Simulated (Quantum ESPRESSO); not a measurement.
**A series of single points on Bi**

System: Bi (Im-3m, 1 atom in the cell).
Method: Kohn-Sham DFT of a periodic cell, PBEsol, PseudoDojo 0.4.1 SR PBEsol standard, no spin polarisation (Quantum ESPRESSO 7.5).

The 7 runs differ only in the geometry, by an even scaling of the cell at fixed fractional positions. The structure derives from a Materials Project entry.

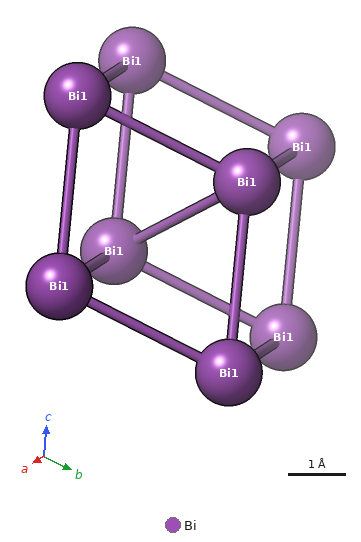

Figure 1. The structure of run 4 (ball-and-stick view of the cell of the calculation, seen slightly off an axis; atoms are numbered from 1 in the order of the input).

### Input of run 4
```
&CONTROL
  calculation = 'scf'
  prefix = 'pwscf'
  outdir = './tmp'
  pseudo_dir = './pseudo'
  tprnfor = .true.
  tstress = .true.
  disk_io = 'nowf'
/
&SYSTEM
  ibrav = 0
  nat = 1
  ntyp = 1
  ecutwfc = 66
  nbnd = 13
  occupations = 'smearing'
  smearing = 'fd'
  degauss = 0.00367493
/
&ELECTRONS
  conv_thr = 2d-10
  electron_maxstep = 120
  mixing_beta = 0.5
/
ATOMIC_SPECIES
Bi   208.9804 Bi.upf
CELL_PARAMETERS angstrom
  -1.9814305318    1.9814305318    1.9814305318
   1.9814305318   -1.9814305318    1.9814305318
   1.9814305318    1.9814305318   -1.9814305318
ATOMIC_POSITIONS crystal
Bi     0.0000000000    0.0000000000    0.0000000000
K_POINTS automatic
9 9 9 0 0 0
```

Command:
```bash
OMP_NUM_THREADS=1 pw.x -in pw.in > pw.out
```

Run 5 differs from it as follows:
```diff
-  -1.9814305318    1.9814305318    1.9814305318
-   1.9814305318   -1.9814305318    1.9814305318
-   1.9814305318    1.9814305318   -1.9814305318
+  -1.9945529707    1.9945529707    1.9945529707
+   1.9945529707   -1.9945529707    1.9945529707
+   1.9945529707    1.9945529707   -1.9945529707
```

### Results, with one run withheld

| run | volume per atom (Å³) | free energy per atom, from the lowest run given (meV) | pressure (GPa) |
| --- | --- | --- | --- |
| 1 | 29.250 | 4.27 | 1.73 |
| 2 | 29.872 | 0.00 | 0.38 |
| 3 | 30.495 | 0.75 | −0.85 |
| 4 | 31.117 | 6.03 | −1.96 |
| 5 | 31.739 | ? | ? |
| 6 | 32.362 | 28.25 | −3.79 |
| 7 | 32.984 | 44.27 | −4.54 |

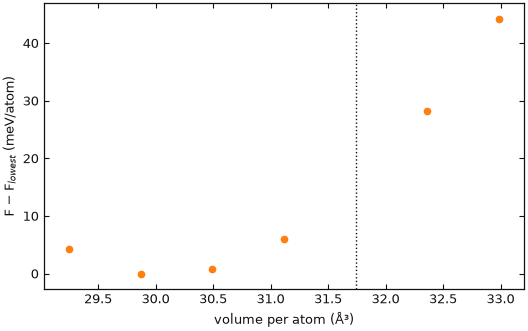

Figure 2. Free energy per atom of the runs given; the dotted line marks run 5.

Fit the runs given and predict run 5.

A cubic polynomial in V^(−2/3) (the Birch–Murnaghan form), fitted to the 6 runs given, misses them by at most 0.02 meV per atom. With x = V^(−2/3) − 0.10141 Å⁻², it reads F = 4.3695 − 4699 x + 1.1755e+06 x² + 3.8261e+06 x³ (meV per atom). At run 5 it gives 15.34 meV per atom, and the run itself gives 15.36. The slope of the fit gives a pressure −dF/dV of −2.87 GPa there, and the run prints −2.93 GPa. The two needn't agree exactly: the fit is approximate, and the printed stress carries an error of its own. The fit has its minimum at 30.080 Å³ per atom, where V d²F/dV² gives 60.6 GPa: the bulk modulus at this level, since symmetry fixes the shape and the positions.

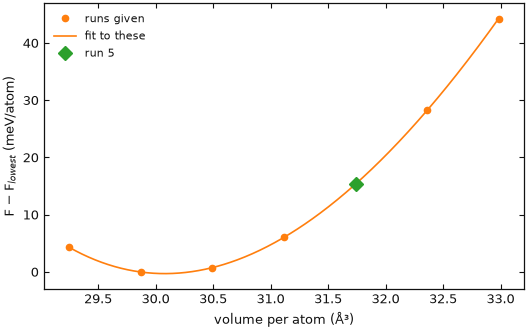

Figure 3. The fit and the withheld run.

### Some lines of the output (run 5)
```
[...]
     unit-cell volume          =     214.1871 (a.u.)^3
     number of k points=    35  Fermi-Dirac smearing, width (Ry)=  0.0037
     total energy              =    -163.85021627 Ry
     total energy              =    -163.85036359 Ry
     total energy              =    -163.85038656 Ry
     total energy              =    -163.85038788 Ry
     total energy              =    -163.85038803 Ry
     total energy              =    -163.85038806 Ry
     the Fermi energy is    11.4105 ev
!    total energy              =    -163.85038806 Ry
     The total energy is F=E-TS. E is the sum of the following terms:
     Computing stress (Cartesian axis) and pressure
          total   stress  (Ry/bohr**3)                   (kbar)     P=      -29.35
```

Notes: Spin–orbit coupling is left out, which matters for Bi.

Timing: 7 timed runs behind this (PBEsol single point) took 12 to 13 s of wall time each (median 12 s), on one thread of Arm Neoverse V1. The hosts were shared with other jobs.
